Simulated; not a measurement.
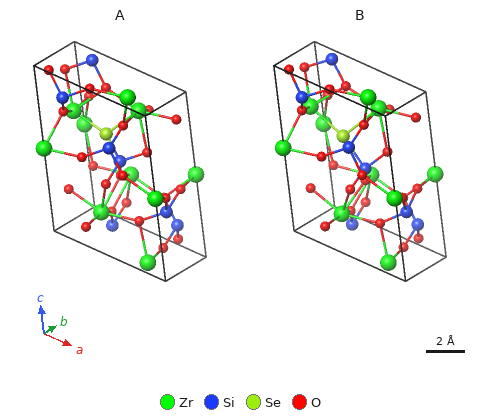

Two geometries of a defect cell of composition Zr₆Si₆SeO₂₃, drawn at one scale. One is the start of a relaxation, the other its converged end. The picture is a ball-and-stick view of the cell of the calculation (origin shifted), seen slightly off an axis.

All numbers below come from an electronic-structure code, DFT PBE, scalar-relativistic, plane waves, PAW. Set-up: plane-wave cutoff 420 eV; k-point mesh 2 × 2 × 2; occupations gaussian; smearing width 0.02 eV; no spin polarisation; atoms relaxed in a fixed cell; force threshold 0.03 eV/Å; at most 40 steps.

Question: Which of the two is the end point?

Answer: Structure B is the relaxed one. The atom that moves furthest is a Si atom (0.47 Å along [3 −1 −2]). Largest moves by element: Si 0.47 Å, O 0.37 Å, Zr 0.28 Å, Se 0.22 Å. The cell stays as it was. Near-neighbour distances that change, for instance: Se–Si 1.639 → 2.084 Å, Se–Zr 2.283 → 2.591 Å, Se–Zr 2.153 → 2.366 Å, O–Zr 2.153 → 1.944 Å. Bond angles that change, for instance: Zr–O–Si 99.0° → 116.7°, Zr–Se–Si 149.7° → 165.3°, Zr–O–Si 149.7° → 137.1°. The energy falls by 7.303 eV per cell of the calculation in 7 accepted moves (8 points after the start). Largest force component: 23 eV/Å at the start, 0.016 eV/Å at the end. 1 step only repeated the SCF at the same geometry.

Limits of the set-up: the periodic images lie only 6.7 Å apart, so the values are limited by the cell's size.

Cost: the PBE relaxation behind this (36 atoms in its input) took 52 s of wall time on 8 threads of Arm Neoverse V1, with a peak memory of 2 GiB. Launch command: `dft run input.yaml --threads 8 --pin off --max-ram 16384MiB --backend cpu --events-out ev --progress --plain --runs-dir out`. The host was shared, so the time is rough. The program was a development build.
